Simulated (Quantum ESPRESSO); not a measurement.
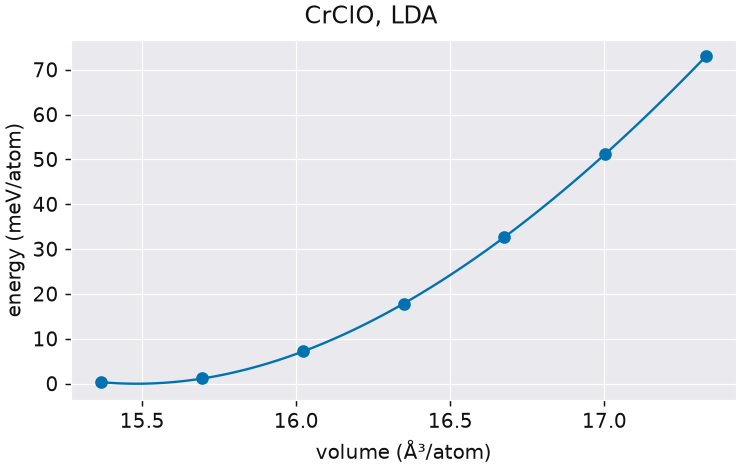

Plotted: energy against volume for CrClO, space group Pmmn (No. 59).

Starting cell:
```cif
data_structure
_symmetry_space_group_name_H-M 'P 1'
_symmetry_Int_Tables_number 1
_cell_length_a 3.1901
_cell_length_b 3.8666
_cell_length_c 7.9525
_cell_angle_alpha 90.000
_cell_angle_beta 90.000
_cell_angle_gamma 90.000
_cell_volume 98.09
loop_
_atom_site_label
_atom_site_type_symbol
_atom_site_fract_x
_atom_site_fract_y
_atom_site_fract_z
_atom_site_occupancy
Cr1 Cr 0.50000 0.50000 0.89396 1
Cr2 Cr 0.00000 0.00000 0.10604 1
Cl1 Cl 0.50000 0.00000 0.31858 1
Cl2 Cl 0.00000 0.50000 0.68142 1
O1 O 0.00000 0.50000 0.05218 1
O2 O 0.50000 0.00000 0.94782 1
```

Method: plane-wave DFT, collinear spins; energies at scaled volumes of the given cell, shape and fractions fixed, counted from the fit's minimum, third-order Birch-Murnaghan fit (Quantum ESPRESSO 7.5). Level: LDA, collinear spin.

- k mesh: 6×5×3
- occupations: Fermi–Dirac
- smearing width: 0.05 eV
- potentials: GBRV 1.5 LDA
- wave cutoff: 612.3 eV
- density cutoff: 4898 eV

From this curve and the settings, what does the calculation give for the pressure at the same points?

The pressure falls from 0.88 GPa at volume 15.37 Å³/atom to −11.50 GPa at 17.33 Å³/atom, and changes sign near 15.47 Å³/atom.

```csv
volume (Å³/atom),pressure (GPa)
15.37,0.88
15.69,-1.81
16.02,-4.23
16.35,-6.37
16.68,-8.30
17.00,-9.99
17.33,-11.50
```

Caveats: the atomic fractions, and in a volume scan the shape, are frozen while scaling, which makes layered, chain and framework solids too stiff.

Timing: the LDA equation of state behind this (6 atoms in its input) took 8.1 min of wall time on 2 MPI ranks of Arm Neoverse V2. Command: `OMP_NUM_THREADS=1 mpirun -n 2 pw.x -nk 2 -in pw.in > pw.out`. The host was shared with other jobs, which can slow a run.
